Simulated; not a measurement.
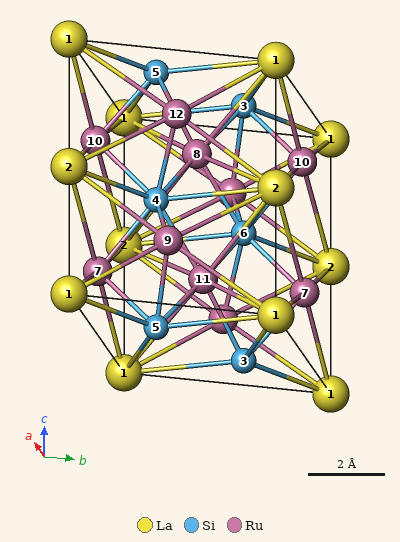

*The structure as given in the input (ball-and-stick view of the cell of the calculation, seen at an oblique angle; atoms are numbered from 1 in the order of the input).*

## LaRu₃Si₂: band-structure calculation (part 1 of 2)

LaRu₃Si₂ (P6₃/mcm, 12 atoms in the cell), computed with DFT PBE, scalar-relativistic, plane waves, PAW, no spin polarisation.

The structure derives from an entry of the Crystallography Open Database. Figures and captions count atoms from 1; the log counts them from 0 in places.

Input:
```yaml
crystal:
  lattice:
    - [5.6528313448, 1.0e-10, 0.0]
    - [-2.8264156724, 4.8954955479, 0.0]
    - [0.0, 0.0, 7.272498097]
  atoms:
    - { symbol: La, position: [0.0, 0.0, 0.0] }
    - { symbol: La, position: [0.0, 0.0, 0.5] }
    - { symbol: Si, position: [0.3333333333, 0.6666666667, -3.124e-06] }
    - { symbol: Si, position: [0.6666666667, 0.3333333333, 0.499996876] }
    - { symbol: Si, position: [0.6666666667, 0.3333333333, 3.124e-06] }
    - { symbol: Si, position: [0.3333333333, 0.6666666667, 0.500003124] }
    - { symbol: Ru, position: [0.4796214326, 0.9999986457, 0.25] }
    - { symbol: Ru, position: [0.479622787, 0.4796214326, 0.75] }
    - { symbol: Ru, position: [1.3543e-06, 0.479622787, 0.25] }
    - { symbol: Ru, position: [0.5203785674, 1.3543e-06, 0.75] }
    - { symbol: Ru, position: [0.520377213, 0.5203785674, 0.25] }
    - { symbol: Ru, position: [0.9999986457, 0.520377213, 0.75] }
basis:
  ecutwfc: 420
  ecutrho_ratio: 4
kpoints:
  mp_grid: { grid: [6, 6, 4] }
  band_path:
    path:
      - [[0.0, 0.0, 0.0], [0.5, 0.0, 0.0], [0.33333333, 0.33333333, 0.0], [0.0, 0.0, 0.0], [0.0, 0.0, 0.5], [0.5, 0.0, 0.5], [0.33333333, 0.33333333, 0.5], [0.0, 0.0, 0.5]]
      - [[0.5, 0.0, 0.5], [0.5, 0.0, 0.0]]
      - [[0.33333333, 0.33333333, 0.5], [0.33333333, 0.33333333, 0.0]]
    npoints: 10
hamiltonian:
  xc: pbe
scf:
  occupations: { method: gaussian, width: 0.05 }
  n_extra_bands: 47
output:
  forces: true
  stress: true
  eigenvalues: true
  populations: true
  hubbard: { sites: [{ species: La, l: f }] }
  dos: { projected: true, de: 0.02, nscf_kmesh: { grid: [9, 9, 6] } }
  bader: false
  write_density: true
  write_potential: true
  elf: true
  volumetric_format: npy
```

Hardware: 4 threads of AMD EPYC (Zen 3), 64 GiB of memory available, shared host.

Run as:
```bash
dft run input.yaml --threads 4 --pin off --max-ram 8192MiB --backend cpu --events-out ev --progress --plain --runs-dir out
```

The program's output:
```
Warning: the atoms were moved onto the symmetric positions of the space group found under crystal.symmetry.tolerance 1.0e-5 (fractional; no operation is sought that the atoms, as they stand in a round, miss by more than twice it, and no atom is moved by as much as it), and the run uses the moved positions. Before a round's move an operation carried an atom to 4.54e-5 Å from where it should land, the largest such distance. Atom 2 (counting from 0) moved farthest, by 2.27e-5 Å; the longest move in fractions of the cell, of whichever atom, is 0.31 of the tolerance, in 1 round. To run the atoms as typed, lower crystal.symmetry.tolerance until the operations that they miss are no longer found, or set crystal.symmetry.detect: false (a key that needs symmetry detection or time reversal refuses this as the deck is read). The positions used, in the order of the run's atom list: position: [0.0, 0.0, 0.0]; position: [0.0, 0.0, 0.5]; position: [0.3333333333333333, 0.6666666666666666, 2.0342343261259277e-17]; position: [0.6666666666666666, 0.3333333333333333, 0.5]; position: [0.6666666666666666, 0.3333333333333333, -1.378080253535384e-17]; position: [0.3333333333333333, 0.6666666666666666, 0.5]; position: [0.47962210980000003, 1.0, 0.25]; position: [0.47962210980000003, 0.47962210980000003, 0.75]; position: [-3.425316535401665e-17, 0.47962210980000003, 0.25]; position: [0.5203778901999999, -3.425316535401665e-17, 0.75]; position: [0.5203778901999999, 0.5203778901999999, 0.25]; position: [1.0, 0.5203778901999999, 0.75]; The lattice was moved too: crystal.lattice keeps the space group found at crystal.symmetry.tolerance 1.0e-5 only nearly: the operation that it misses by the most changes a squared length by the fraction 3.54e-11. The run uses the lattice that is a stretch of the typed one, with no rotation, onto the one that keeps every operation to a double's rounding (on a very oblique basis the stretch itself rounds by more); the deck's lattice vector that moved farthest moved by 5.61e-11 Å. To run the lattice as typed, set crystal.symmetry.detect: false, as for the atoms. crystal.lattice made exact, in Å and degrees: [[5.652831344825548, 4.999998168837126e-11, 0.0], [-2.826415672456075, 4.895495547902875, 0.0], [0.0, 0.0, 7.272498097]]. Pasted over the deck's crystal.lattice, beside positions in fractional coordinates, it runs the same cell (given as lengths and angles, that cell in the form's own orientation, a rigid turn of the misfit's size from the one run here, for which a checkpoint.post_process_only pass over this run's state can be refused: where this run relaxes nothing, give such a pass this deck's own crystal.lattice, as typed; behind a relaxation, as crystal.lattice, the state's own cell, identity.cell in its checkpoint.json), and a matrix so pasted ends this notice, except on a very skew basis of the lattice, where the rounding of the pasted numbers themselves can read as a misfit: the cell is then moved again, and that move is told again. The lattice as run is in this notice's lattice.as_run_ang field (Run.prep()["deck_notices"] in Python, the deck_notice line of an events file, deck_notices of dft run --dry-run=json, or deck_notices in record.json in the deck's checkpoint.write directory).
La: projections on atomic orbitals take those of the free atom [Kr 4d10] 4f0 5s2 5p6 5d1 6s2, of charge +0.00 (hamiltonian.pseudopotentials.projection_atoms); the dataset's partial waves leave at most 1.9e-5 of an orbital's norm unspanned inside its sphere
scf.n_extra_bands = 47 over 67 filled bands (N_el = 134.0): the run solves 114 bands
Engine: dft, x86_64-unknown-linux-gnu
Pseudopotentials: kind: paw
Pseudopotential: La, paw, valence charge 11, recommended cutoff 420 eV (normal), La.paw
Pseudopotential: Si, paw, valence charge 4, recommended cutoff 420 eV (normal), Si.paw
Pseudopotential: Ru, paw, valence charge 16, recommended cutoff 420 eV (normal), Ru.paw
Functional definition: PBE
  parameter kappa = 0.804
  parameter beta = 0.06672455060314922
  exchange = pbe_x(kappa = kappa, mu = beta*pi^2/3)
  correlation = pbe_c(beta = beta)
Crystal: 12 atoms, lattice volume = 201.255 Å³
Basis set: ecut = 420 eV, 3937 PW (Γ), exchange–correlation on 80×80×100 points (8 copies of the dense FFT grid, shifted against one another)
Bands: 114, of which v1, the nominal top of the filled ones, is band 67 counted from 1 (66 counted from 0)
Symmetry: 24 space group operations
Space group: P63/mcm (ITA 193), of the structure as read, at distance tolerance 5.9e-5 Å
k-points: 21 of 144
Non-local potential: La, projectors of the file, l = 0: 3, l = 1: 2, l = 2: 2, l = 3: 3
Non-local potential: Si, projectors of the file, l = 0: 2, l = 1: 2, l = 2: 2
Non-local potential: Ru, projectors of the file, l = 0: 3, l = 1: 2, l = 2: 2, l = 3: 1
PAW form: soft (Blöchl's): semilocal exchange-correlation on the pseudo side does not see the compensation charge
PAW one-centre angular grid: La, 590 points (default); XC on 64 Gauss nodes
PAW one-centre angular grid: Si, 110 points (default); XC on 64 Gauss nodes
PAW one-centre angular grid: Ru, 590 points (default); XC on 64 Gauss nodes
Initial density: superposition of atomic densities (neutral atoms: chi_scale 0, normalization atom), corrected by the library's trained network
Initial wavefunctions: pseudopotential atomic-orbital guess
Functional: x = pbe(κ = 0.804, μ = 0.2195149727645171), c = pbe(β = 0.06672455060314922)
SCF iter   1: F=—  HF=-50323.177347 eV  |F-HF|=—  |Δ(HF+E_count)|=         —  Δρ=7.60e-3  dr2=7.49e-2  ethr=1.77e-3  ⟨swp⟩=5.0  Hψ=8734  notcnv=0  defer=213
preconditioner: auto → Kerker (q_TF=auto, 2.549 Å⁻¹)  [metal: Δε(μ)=0.025 eV  Ē_g=9.619 eV  σ=0.050 eV  W_gap=0.27  n_scr=52 (ndim 8)  ℏωp=23.7 eV  f_vac=0.000  D(μ)=6.09/eV (n_scr^D=40)]
SCF iter   2: F=—  HF=-50323.162815 eV  |F-HF|=—  |Δ(HF+E_count)|=   1.45e-2  Δρ=3.39e-3  dr2=2.17e-2  ethr=5.59e-5  ⟨swp⟩=1.0  Hψ=2772  notcnv=0  defer=653
SCF iter   3: F=—  HF=-50323.157704 eV  |F-HF|=—  |Δ(HF+E_count)|=   5.11e-3  Δρ=7.56e-4  dr2=1.13e-3  ethr=1.62e-5  ⟨swp⟩=2.0  Hψ=2814  notcnv=0  defer=653
SCF iter   4: F=—  HF=-50323.157471 eV  |F-HF|=—  |Δ(HF+E_count)|=   2.33e-4  Δρ=2.49e-4  dr2=8.63e-5  ethr=8.43e-7  ⟨swp⟩=2.0  Hψ=2749  notcnv=0  defer=653
SCF iter   5: F=—  HF=-50323.157298 eV  |F-HF|=—  |Δ(HF+E_count)|=   1.73e-4  Δρ=4.53e-5  dr2=3.97e-6  ethr=6.44e-8  ⟨swp⟩=2.2  Hψ=2785  notcnv=0  defer=656
SCF iter   6: F=—  HF=-50323.157298 eV  |F-HF|=—  |Δ(HF+E_count)|=   3.19e-7  Δρ=1.06e-5  dr2=1.56e-7  ethr=2.97e-9  ⟨swp⟩=2.0  Hψ=2667  notcnv=0  defer=656
SCF iter   7: F=-50323.157298 eV  HF=-50323.157298 eV  |F-HF|=4.85e-9  |Δ(HF+E_count)|=   1.09e-8  Δρ=2.78e-6  dr2=1.84e-8  ethr=7.46e-11  ⟨swp⟩=14.3  Hψ=17213  notcnv=0
SCF 1 converged in 7 iterations: F = -50323.157298 eV  dr2 = 1.84e-8
  greatest PAW one-centre occupation: 0.998 electrons in one spin orbital (limit 2), on the Ru atom at site 11 (counted from 0), in its partial waves of l = 0
```

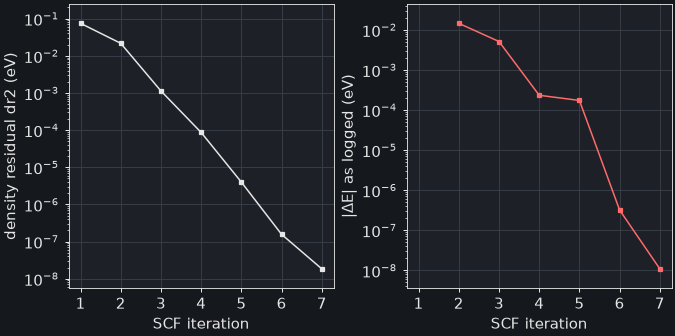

*Convergence of the self-consistent field: density residual dr2 and size of the energy change against the SCF iteration.*

The residual falls at every step.

```
NSCF: frozen V_eff on 93 k-points
NSCF: frozen V_eff on 48 k-points
SCF converged after 7 iterations
Free energy (F): -50323.157298 eV
Harris-Foulkes:  -50323.157298 eV  (|F-HF|=4.85e-9)
Internal energy: -50323.147784 eV  (E = F + TS)
E sigma→0 (E₀):  -50323.152541 eV
Entropy (-TS):   -0.009514 eV (-0.793 meV/atom)
Fermi energy:    16.006492 eV
--- Per-component energies (eV) ---
  E_band       = -756.355853
  E_kinetic    = 3658.057147
  E_local      = -11868.170207  (includes V_loc(G=0)·N_el)
  E_nonlocal   = 2360.042891
  E_hartree    = 4249.039462
  E_xc         = -1651.443526
  E_vxc        = -1929.026983  (∫ρ·V_xc dr)
  E_paw        = -33653.850537  (= ΣΔE_a)
  E_vpaw       = -1475.338767  (= ΣTr[D̂ρ^β])
  E_aug_tail   = -0.000976  (compensation charges beyond the density's cutoff)
  E_ewald      = -13416.822039
  E_smearing   = -0.009514  (= −TS)
  E_closure    = 0.000000  (closes the sum)
  Σ components = -50323.157298   (vs F -50323.157298, Δ=0.00e0)
--- Forces (eV/Å), atoms counted from 1 ---
  atom   1  La    -0.00000000    -0.00000000     0.00000000
  atom   2  La    -0.00000000    -0.00000000    -0.00000000
  atom   3  Si    -0.00000000     0.00000000     0.00000000
  atom   4  Si     0.00000000    -0.00000000    -0.00000000
  atom   5  Si     0.00000000    -0.00000000    -0.00000000
  atom   6  Si     0.00000000     0.00000000     0.00000000
  atom   7  Ru    -0.00007668    -0.00000000     0.00000000
  atom   8  Ru    -0.00003834    -0.00006641    -0.00000000
  atom   9  Ru     0.00003834    -0.00006641    -0.00000000
  atom  10  Ru     0.00007668     0.00000000     0.00000000
  atom  11  Ru     0.00003834     0.00006641     0.00000000
  atom  12  Ru    -0.00003834     0.00006641     0.00000000
  max |Σ_I F_I| component: 3.01e-17 eV/Å
--- Stress (GPa, compression-positive) ---
       -0.001469       0.000000       0.000000
        0.000000      -0.001469       0.000000
        0.000000       0.000000       0.003603
  P = ⅓ Tr σ = 0.0002 GPa (0.002 kbar)
--- Band table (eV; the first three rows and the last of 21) ---
  k-point 0: bands = ["-55.9900", "-55.9888", "-55.9428", "-55.9428", "-55.9421", "-55.9421", "-26.5136", "-26.5079", "-26.1469", "-26.1469", "-26.1453", "-26.1453", "-26.0732", "-26.0421", "-26.0079", "-26.0079", "-25.9843", "-25.9843", "-25.7813", "-25.7813", "-25.7793", "-25.7793", "-25.6607", "-25.6594", "-15.7931", "-15.6962", "-0.1301", "0.3626", "0.3626", "0.4496", "0.4496", "0.8784", "5.6645", "7.7337", "7.9496", "9.3808", "9.6156", "10.5686", "10.5686", "10.9545", "11.4815", "12.5225", "12.5225", "12.7280", "12.8817", "12.8817", "13.1152", "13.1152", "13.2122", "13.2122", "13.9097", "13.9097", "14.0270", "14.2645", "14.8910", "15.2585", "15.2585", "15.3893", "15.3893", "15.4469", "15.6064", "15.6064", "15.6818", "15.6818", "15.9731", "15.9731", "15.9854", "15.9854", "16.0851", "16.5228", "16.5228", "16.5407", "17.7047", "17.8698", "18.0517", "18.5790", "18.5790", "18.8381", "18.8855", "18.9108", "18.9108", "18.9390", "18.9858", "18.9858", "19.0889", "19.0889", "19.1102", "19.1102", "19.1196", "19.1884", "19.2996", "20.0822", "21.2035", "21.6473", "21.6473", "22.1303", "22.1303", "22.2840", "22.2840", "22.6337", "22.6337", "22.9356", "22.9877", "22.9877", "23.3210", "23.3210", "23.6400", "24.7692", "24.7692", "25.1318", "25.2179", "25.2179", "25.6967", "25.8975"]
```

Time and hardware: the PBE single point behind this (12 atoms in its input) took 56 s on 4 threads of AMD EPYC 7R43 (Zen 3). The machine was shared, so the time is rough. The program was a development build.
